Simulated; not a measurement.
# MgF2: single-point calculation

System: MgF2 (P4₂/mnm, 6 atoms in the cell).
Method: DFT PBEsol, scalar-relativistic, plane waves, PAW, no spin polarisation.

The structure derives from a Materials Project entry. Figures and captions count atoms from 1; the log counts them from 0 in places.

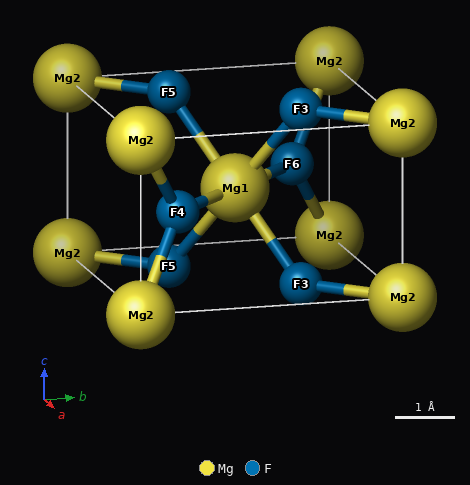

Figure 1. The structure (ball-and-stick view of the cell of the calculation, seen slightly off an axis; atoms are numbered from 1 in the order of the input). Near neighbours in the crystal (not all of them lie inside the picture): Mg has 6 F at 1.98 to 1.99 Å; F has 3 Mg at 1.98 to 1.99 Å.

The input
```yaml
crystal:
  lattice:
    - [4.61519661, 0.0, 0.0]
    - [0.0, 4.61519661, 0.0]
    - [0.0, 0.0, 3.04778351]
  atoms:
    - { symbol: Mg, position: [0.5, 0.5, 0.5] }
    - { symbol: Mg, position: [0.0, 0.0, 0.0] }
    - { symbol: F, position: [0.69707986, 0.69707986, 0.0] }
    - { symbol: F, position: [0.80292014, 0.19707986, 0.5] }
    - { symbol: F, position: [0.30292014, 0.30292014, 0.0] }
    - { symbol: F, position: [0.19707986, 0.80292014, 0.5] }
basis:
  ecutwfc: 420
kpoints:
  mp_grid: { grid: [4, 4, 6] }
hamiltonian:
  xc: pbesol
scf:
  occupations: { method: gaussian, width: 0.1 }
output:
  forces: true
  stress: true
  eigenvalues: true
```

Run as:
```bash
dft run input.yaml --threads 8 --pin off --max-ram 14336MiB --backend cpu --events-out ev --progress --plain --runs-dir out
```

What the program printed
```
Engine: dft, aarch64-unknown-linux-gnu
Pseudopotentials: kind: paw
Pseudopotential: Mg, paw, valence charge 10, recommended cutoff 420 eV (normal), Mg.paw
Pseudopotential: F, paw, valence charge 7, recommended cutoff 420 eV (normal), F.paw
Functional definition: PBEsol
  exchange = pbesol_x
  correlation = pbesol_c
Crystal: 6 atoms, lattice volume = 64.918 Å³
Basis set: ecut = 420 eV, 1259 PW (Γ), exchange–correlation on 64×64×48 points (8 copies of the dense FFT grid, shifted against one another)
Bands: 30, of which v1, the nominal top of the filled ones, is band 24 counted from 1 (23 counted from 0)
Symmetry: 16 space group operations
Space group: P42/mnm (ITA 136), of the structure as read, at distance tolerance 4.0e-5 Å
k-points: 24 of 96
Non-local potential: Mg, projectors of the file, l = 0: 3, l = 1: 2, l = 2: 1
Non-local potential: F, projectors of the file, l = 0: 2, l = 1: 2, l = 2: 1
PAW form: soft (Blöchl's): semilocal exchange-correlation on the pseudo side does not see the compensation charge
PAW frozen core: Mg, regenerated for the run's functional, and the local potential with it (the file was generated under x = pbe(κ = 0.804, μ = 0.2195149727645171), c = pbe(β = 0.06672455060314922))
PAW frozen core: F, regenerated for the run's functional, and the local potential with it (the file was generated under x = pbe(κ = 0.804, μ = 0.2195149727645171), c = pbe(β = 0.06672455060314922))
PAW one-centre angular grid: Mg, 110 points (default); XC on 64 Gauss nodes
PAW one-centre angular grid: F, 110 points (default); XC on 64 Gauss nodes
Initial density: superposition of atomic densities (neutral atoms: chi_scale 0, normalization atom), corrected by the library's trained network
Initial wavefunctions: pseudopotential atomic-orbital guess
Functional: x = pbesol(κ = 0.804, μ = 0.12345679012345678), c = pbesol(β = 0.046)
SCF iter   1: F=—  HF=-7035.914510 eV  |F-HF|=—  |Δ(HF+E_count)|=         —  Δρ=1.47e-2  dr2=8.34e-2  ethr=1.77e-3  ⟨swp⟩=5.5  Hψ=3153  notcnv=0  defer=3
preconditioner: auto → Resta (q_TF=auto, 2.594 Å⁻¹)  ε∞=2.8  [insulator: Δε(μ)=6.831 eV  Ē_g=19.473 eV  σ=0.100 eV  W_gap=1.00  n_scr=18 (ndim 8)  ℏωp=26.1 eV  f_vac=0.090  D(μ)=0.00/eV (n_scr^D=0)  ε∞_Penn≈2.8]
SCF iter   2: F=—  HF=-7035.887592 eV  |F-HF|=—  |Δ(HF+E_count)|=   2.69e-2  Δρ=1.99e-3  dr2=7.78e-4  ethr=1.74e-4  ⟨swp⟩=2.1  Hψ=1324  notcnv=0  defer=41
SCF iter   3: F=—  HF=-7035.887530 eV  |F-HF|=—  |Δ(HF+E_count)|=   6.15e-5  Δρ=8.18e-4  dr2=2.52e-4  ethr=1.62e-6  ⟨swp⟩=2.2  Hψ=1238  notcnv=0  defer=18
automatic band count: iteration 3 solves 29 bands in place of 30: the levels show a gap, and the empty bands left out lie too high to hold charge; the band table lists the bands solved (type scf.n_extra_bands for more)
SCF iter   4: F=—  HF=-7035.887600 eV  |F-HF|=—  |Δ(HF+E_count)|=   6.96e-5  Δρ=2.73e-4  dr2=2.88e-5  ethr=5.24e-7  ⟨swp⟩=1.0  Hψ=677  notcnv=0  defer=18
SCF iter   5: F=—  HF=-7035.887644 eV  |F-HF|=—  |Δ(HF+E_count)|=   4.36e-5  Δρ=3.94e-5  dr2=6.92e-7  ethr=6.00e-8  ⟨swp⟩=2.7  Hψ=1168  notcnv=0  defer=18
SCF iter   6: F=-7035.887644 eV  HF=-7035.887644 eV  |F-HF|=2.91e-9  |Δ(HF+E_count)|=   5.77e-7  Δρ=4.14e-6  dr2=1.07e-8  ethr=2.08e-10  ⟨swp⟩=8.0  Hψ=3030  notcnv=0
SCF 1 converged in 6 iterations: F = -7035.887644 eV  dr2 = 1.07e-8
  greatest PAW one-centre occupation: 1.000 electrons in one spin orbital (limit 2), on the Mg atom at site 1 (counted from 0), in its partial waves of l = 0
SCF converged after 6 iterations
Free energy (F): -7035.887644 eV
Harris-Foulkes:  -7035.887644 eV  (|F-HF|=2.91e-9)
Internal energy: -7035.887644 eV  (E = F + TS)
E sigma→0 (E₀):  -7035.887644 eV
Fermi energy:    5.896695 eV
--- Per-component energies (eV) ---
  E_band       = -815.274108
  E_kinetic    = 984.828630
  E_local      = -5291.781884  (includes V_loc(G=0)·N_el)
  E_nonlocal   = 486.772678
  E_hartree    = 1902.957730
  E_xc         = -374.920393
  E_vxc        = -484.099221  (∫ρ·V_xc dr)
  E_paw        = -1337.784977  (= ΣΔE_a)
  E_vpaw       = -316.919799  (= ΣTr[D̂ρ^β])
  E_aug_tail   = 0.008200  (compensation charges beyond the density's cutoff)
  E_ewald      = -3406.255124
  E_core_change = 0.287495  (= ΣΔE_core)
  E_smearing   = -0.000000  (= −TS)
  E_closure    = -0.000000  (closes the sum)
  Σ components = -7035.887644   (vs F -7035.887644, Δ=0.00e0)
--- Forces (eV/Å), atoms counted from 1 ---
  atom   1  Mg    -0.00000000    -0.00000000    -0.00000000
  atom   2  Mg     0.00000000     0.00000000     0.00000000
  atom   3  F     -0.00952017    -0.00952017    -0.00000000
  atom   4  F      0.00952017    -0.00952017     0.00000000
  atom   5  F      0.00952017     0.00952017     0.00000000
  atom   6  F     -0.00952017     0.00952017    -0.00000000
  max |Σ_I F_I| component: 1.73e-18 eV/Å
--- Stress (GPa, compression-positive) ---
        1.470390       0.000000       0.000000
        0.000000       1.470390       0.000000
        0.000000       0.000000       1.574921
  P = ⅓ Tr σ = 1.5052 GPa (15.052 kbar)
--- Band table (eV; the first three rows and the last of 24) ---
  k-point 0: bands = ["-67.9866", "-67.9856", "-34.9596", "-34.9596", "-34.9330", "-34.9330", "-34.9291", "-34.9253", "-18.2594", "-17.3973", "-17.3973", "-17.3337", "-1.7370", "-0.1583", "0.2820", "0.2820", "0.4766", "0.5060", "1.1647", "1.1647", "1.6722", "2.0792", "2.0792", "2.4021", "9.3913", "14.5062", "14.5062", "15.9948", "16.7161"]
  k-point 1: bands = ["-67.9859", "-67.9851", "-34.9563", "-34.9563", "-34.9407", "-34.9374", "-34.9328", "-34.9328", "-18.1544", "-17.3820", "-17.3820", "-17.3464", "-1.5608", "0.0310", "0.2223", "0.3630", "0.3630", "0.4035", "0.9353", "0.9353", "1.1747", "1.9855", "1.9855", "2.2638", "10.1956", "15.1128", "15.1128", "16.2964", "16.7694"]
  k-point 2: bands = ["-67.9846", "-67.9841", "-34.9636", "-34.9618", "-34.9492", "-34.9492", "-34.9330", "-34.9330", "-17.8942", "-17.4200", "-17.3512", "-17.3512", "-1.1175", "-0.1680", "-0.0120", "0.3149", "0.3149", "0.3742", "0.5432", "0.7856", "0.7856", "1.7366", "1.7366", "1.8509", "12.0274", "15.8842", "16.4183", "16.4183", "17.0126"]
  k-point 23: bands = ["-67.9837", "-67.9837", "-34.9744", "-34.9744", "-34.9452", "-34.9452", "-34.9338", "-34.9338", "-17.5561", "-17.5561", "-17.3812", "-17.3812", "-1.4156", "-1.4156", "-0.6841", "-0.6841", "0.9233", "0.9233", "0.9954", "0.9954", "1.7828", "1.7828", "1.9174", "1.9174", "15.5759", "15.5759", "15.6216", "15.6216", "16.8762"]
```

Summary

```json
{"quantity": "outcome", "value": "converged"}
{"quantity": "space group (tolerance 0.01 Å)", "value": "P4₂/mnm (136)"}
{"quantity": "electrons treated", "value": "48"}
{"quantity": "free energy", "value": "−7035.8876 eV"}
{"quantity": "Fermi energy", "value": "5.897 eV"}
{"quantity": "gap on the k-point mesh", "value": "6.99 eV"}
{"quantity": "pressure", "value": "1.51 GPa"}
{"quantity": "largest force (length of the vector)", "value": "0.013 eV/Å"}
{"quantity": "hardware", "value": "8 threads of Arm Neoverse V1, 24 GiB of memory available, shared host"}
{"quantity": "wall time", "value": "0.51 s (CPU time 2.6 s)"}
{"quantity": "peak memory", "value": "0.37 GiB"}
```
